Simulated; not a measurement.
## Sn$_{2}$Pt (Fm-3m): the states at the Fermi level

Input

```yaml
crystal:
  lattice:
    - [0.0, 3.2125, 3.2125]
    - [3.2125, 0.0, 3.2125]
    - [3.2125, 3.2125, 0.0]
  atoms:
    - { symbol: Sn, position: [0.25, 0.25, 0.25] }
    - { symbol: Sn, position: [0.75, 0.75, 0.75] }
    - { symbol: Pt, position: [0.0, 0.0, 0.0] }
basis:
  ecutwfc: 420
kpoints:
  mp_grid: { grid: [10, 10, 10] }
hamiltonian:
  xc: pbe
scf:
  occupations: { method: gaussian, width: 0.05 }
output:
  forces: true
  eigenvalues: true
  eigenstates:
    nscf_kmesh: { grid: [32, 32, 32] }
    top_band: c6
    de_dk: true
    localisation: true
  stress: true
checkpoint:
  write: ck
  compress: false
  write_wavefunctions: false
  write_every: 100000
```

Launched as:

```sh
dft run input.yaml --threads 1 --pin off --max-ram 3072MiB --backend cpu --events-out ev --progress --plain --runs-dir out
```

These are results of DFT PBE, scalar-relativistic, plane waves, PAW; levels and slopes on a dense k mesh at the converged density, not measurements. No spin polarisation. k mesh for the levels: 32×32×32. Unrelaxed database geometry (residual pressure 7 GPa).

## 1. The sheets

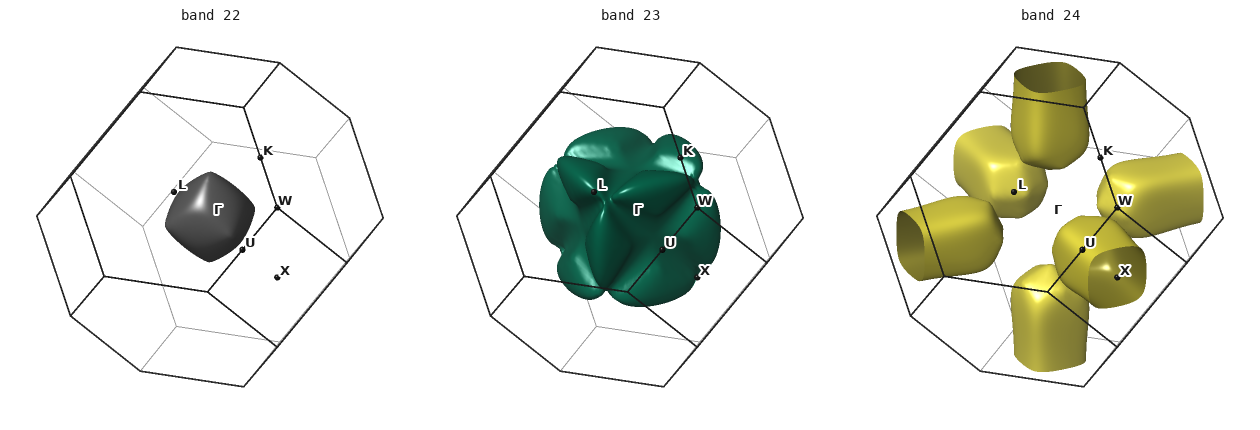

Fermi surface of this crystal. Each panel holds one band. The brighter face of a sheet looks towards empty states.

Summarise the topology of this Fermi surface.

Answer. Three bands cross the Fermi level; this is a three-dimensional metal.

Band 22: one hole pocket centred at Γ (2.0 % of the zone).
Band 23: one hole pocket centred at Γ (12 % of the zone).
Band 24: three electron pockets centred at X (each 4.8 % of the zone).
A pocket cut by a face of the zone is counted once with the part on the opposite face.

## 2. Speeds

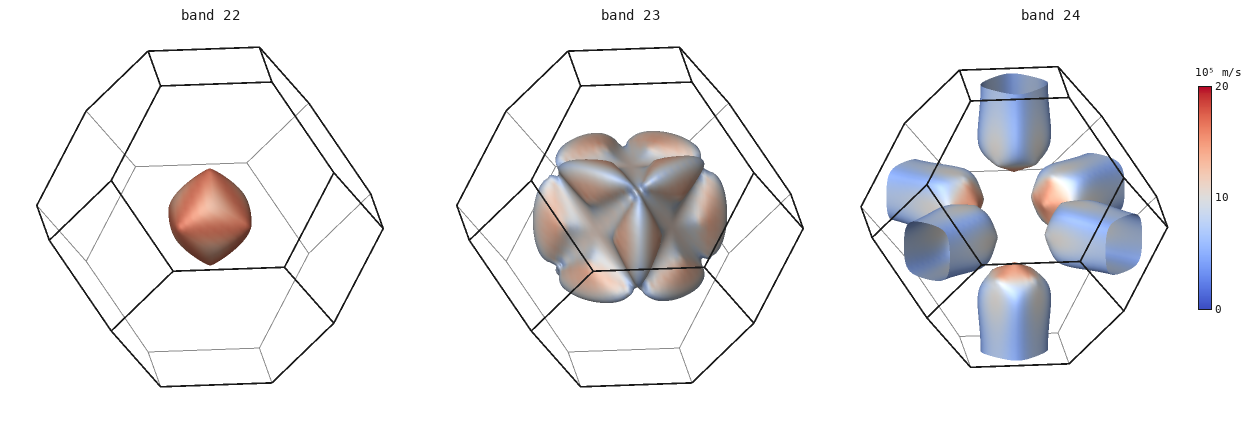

Fermi surface of this crystal, coloured by the Fermi speed.

How fast are the electrons on each sheet?

Answer. Band 22: 13 to 16 × 10⁵ m/s over most of the sheet, 15 × 10⁵ m/s on average over states. Band 23: 7.9 to 13 × 10⁵ m/s over most of the sheet, 10 × 10⁵ m/s on average over states. Band 24: 5.3 to 14 × 10⁵ m/s over most of the sheet, 7.8 × 10⁵ m/s on average over states.

Which of these bands adds most to the density of states at the Fermi level?

Answer. Band 24, with 0.59 of 0.96 states/eV per cell.

## 3. Cuts and bands

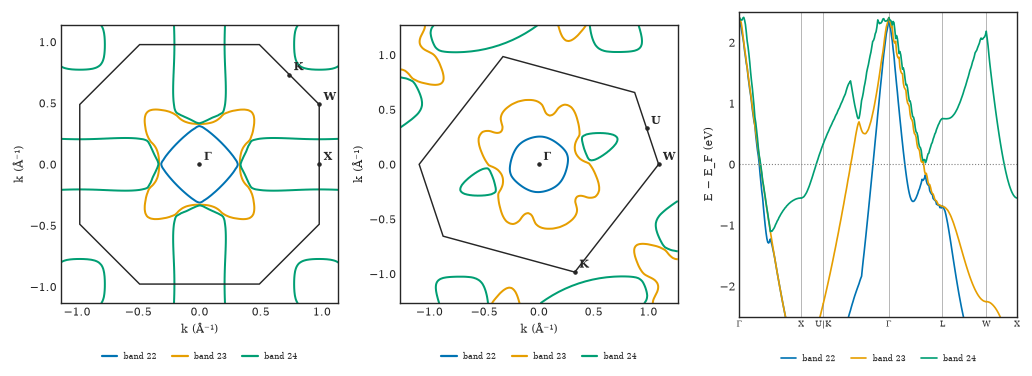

This crystal: cuts through the Fermi surface in the plane through Γ, X and W and the plane through Γ, W and U, and the bands that cross the Fermi level.

For each band, read its level at the labelled points (eV from the Fermi level).

Answer.
```json
{"band": "band 22", "Γ": "+2.40", "X": "below", "L": "−0.69", "W": "below", "K": "below", "U": "below"}
{"band": "band 23", "Γ": "+2.40", "X": "below", "L": "−0.69", "W": "−2.25", "K": "−2.29", "U": "−2.29"}
{"band": "band 24", "Γ": "+2.40", "X": "−0.56", "L": "+0.75", "W": "+2.18", "K": "+0.33", "U": "+0.33"}
```

Negative values are filled states; "above" and "below" lie outside the plotted window.

Spin-orbit coupling is left out; with Sn and Pt it can split, shift or remove sheets. Necks and pockets thinner than about two mesh steps aren't resolved, so separate pockets may in truth be joined.

Time for the whole run: 73 s on 1 thread of Arm Neoverse V1, on a shared host, peak memory 0.94 GiB.
